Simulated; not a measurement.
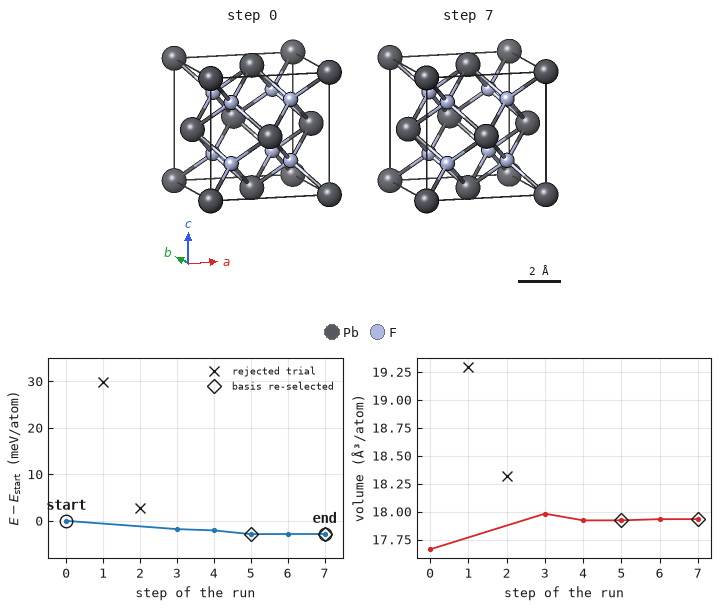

First and last geometry of a relaxation of crystalline PbF₂ (built on the measured structure type), with the history of the run. A ball-and-stick model of the conventional cell (4 times the calculation's cell), seen slightly off an axis. Lengths and directions refer to the drawn axes.

Computed with DFT, PBE-D4, plane waves, PAW.

Input file:
```yaml
crystal:
  lattice:
    - [0.0, 2.9811326741, 2.9811326741]
    - [2.9811326741, 0.0, 2.9811326741]
    - [2.9811326741, 2.9811326741, 0.0]
  atoms:
    - { symbol: Pb, position: [0.0, 0.0, 0.0] }
    - { symbol: F, position: [0.25, 0.25, 0.25] }
    - { symbol: F, position: [0.75, 0.75, 0.75] }
kpoints:
  mp_grid: { grid: [6, 6, 6] }
hamiltonian:
  xc: pbe
  dispersion: d4
scf:
  occupations: { method: fermi_dirac, width: 0.02 }
relax:
  f_tol: 0.005
  cell: {}
```

Command:
```bash
dft run input.yaml --threads 2 --pin off --max-ram 2211MiB --backend cpu --events-out ev --progress --plain --runs-dir out
```

> Read the history and describe the run.

It converged. Over 3 accepted moves (7 points after the start) the energy falls by 2.8 meV per atom. All forces vanish by symmetry, so only the cell relaxes. The pressure goes from 3.63 to 0.00 GPa. The line search rejected the trial steps at points 1, 2 of the run, counted from 0. At 2 points the geometry stayed and the basis and grid were re-selected for the new cell (energy shift of 0.8 meV per atom at most each time). The atoms keep their places relative to the cell (all moves are under 0.005 Å). Cell: a = b = c 5.962 → 5.993 Å (+0.5 %). Volume +1.5 %. Some distances before and after: Pb1–F2 2.582 → 2.595 Å. The space group stays Fm-3m (No. 225).

Time and hardware: the PBE-D4 relaxation behind this (3 atoms in its input) took 4.6 s of wall time on 2 threads (processor not recorded). The program was a development build.
